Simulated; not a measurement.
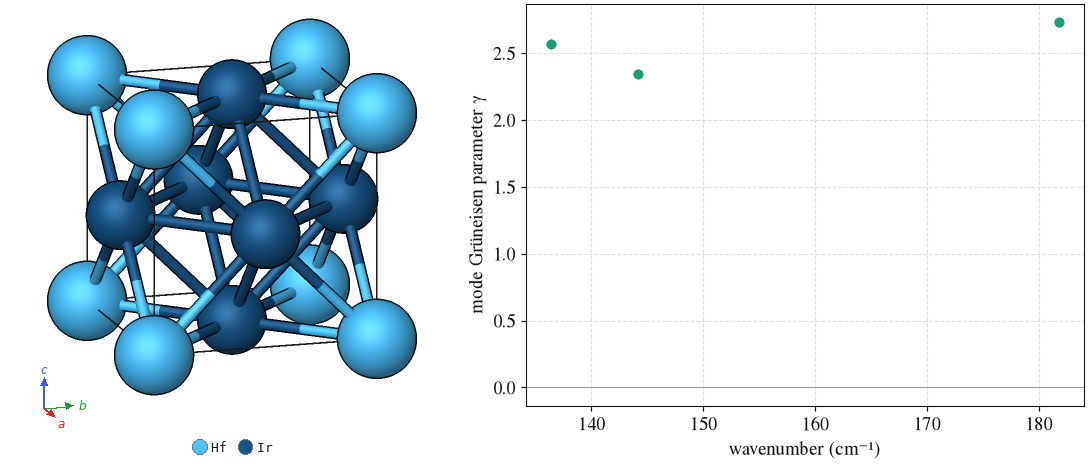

Calculation: mode Grüneisen parameters, minus d ln(frequency) over d ln(volume), from cells at 0.98 and 1.02 times the rest volume with shape and atoms relaxed, modes matched by rank; plane waves with PAW datasets, Γ-centred k mesh. Level: LDA, no spin polarisation.

wave cutoff 420 eV; k mesh 12×12×12; occupations Fermi–Dirac; smearing width 0.15 eV; phonon method linear response; q mesh 1×1×1.

Starting cell:
```yaml
crystal:
  lattice:
    - [3.90087, 0.00000, 0.00000]
    - [0.00000, 3.90087, 0.00000]
    - [0.00000, 0.00000, 3.90087]
  atoms:
    - { symbol: Hf, position: [0.00000, 0.00000, 0.00000] }
    - { symbol: Ir, position: [0.00000, 0.50000, 0.50000] }
    - { symbol: Ir, position: [0.50000, 0.00000, 0.50000] }
    - { symbol: Ir, position: [0.50000, 0.50000, 0.00000] }
```

Mode Grüneisen parameters against frequency for HfIr₃, space group Pm-3m (No. 221). The cell is drawn beside the plot.

They run from 2.34 to 2.73; none is negative, so every mode shown stiffens under compression.

Limits of the calculation: metal sensitive to the k mesh.

Wall time of the runs: LDA single point (2 runs, 4 atoms), 13 to 15 s each; LDA cell relaxation (4 atoms), 44 s; LDA phonon run (3 runs), 10 to 16 min each. They ran on one thread of Arm Neoverse V1 or Arm Neoverse V2. The times give a sense of scale, and aren't a controlled comparison. The hosts were shared, so the times are rough. The program was a development build.
